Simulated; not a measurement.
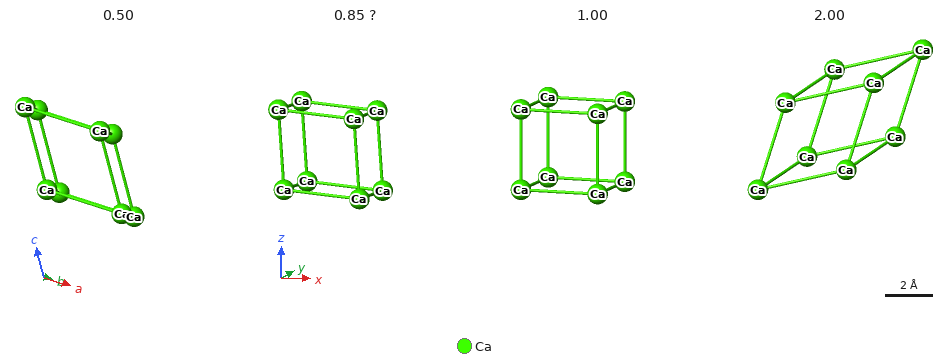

A scan of solid Ca (Pm-3m): the ratio of the cell's length along [111] to its lengths across, counted as 1 for the reference, is changed at fixed volume (a trigonal path), with the atoms kept at their fractional coordinates. x, y and z are the Cartesian axes of the input. Style: ball-and-stick. Shown: the cell of the calculation, slightly off an axis.

Method: DFT PBE, scalar-relativistic, plane waves, PAW. (plane-wave cutoff 420 eV; k-point mesh 16 × 16 × 16; occupations gaussian; smearing width 0.15 eV; no spin polarisation). Energies (free energies at the smearing named) are counted from the cell as listed in its source, which wasn't relaxed.

```
axial ratio over its reference value  E − E(ref) (meV/atom)
                                0.50                   −382
                                0.60                   −311
                                0.71                   −170
                                0.85                      ?
                                0.93                     −8
                                1.00                      0
                                1.08                     −9
                                1.20                    −52
                                1.41                   −172
                                1.70                   −334
                                2.00                   −397
```

Fill in the missing row.

A straight line between the two neighbours gives −67 meV/atom. A cubic through the four nearest rows (0.60, 0.71, 0.93, 1.00) gives, with Lagrange weights, (−0.1157)(−311) + (0.4275)(−170) + (1.0331)(−8) + (−0.3448)(0) = −45 meV/atom. The calculation gives −42 meV/atom, so the cubic is 3 meV/atom too low and the straight line 25 meV/atom too low, as the curve bends downwards here.

The whole profile:

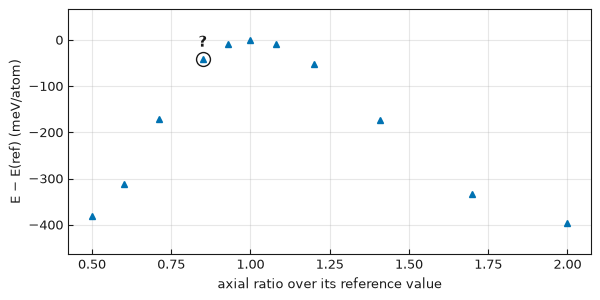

Run times: 11 of the runs behind this (PBE single point) needed 3.2 to 8.5 s of wall time each (median 7.9 s), on one thread (processor not recorded). The program was a development build.
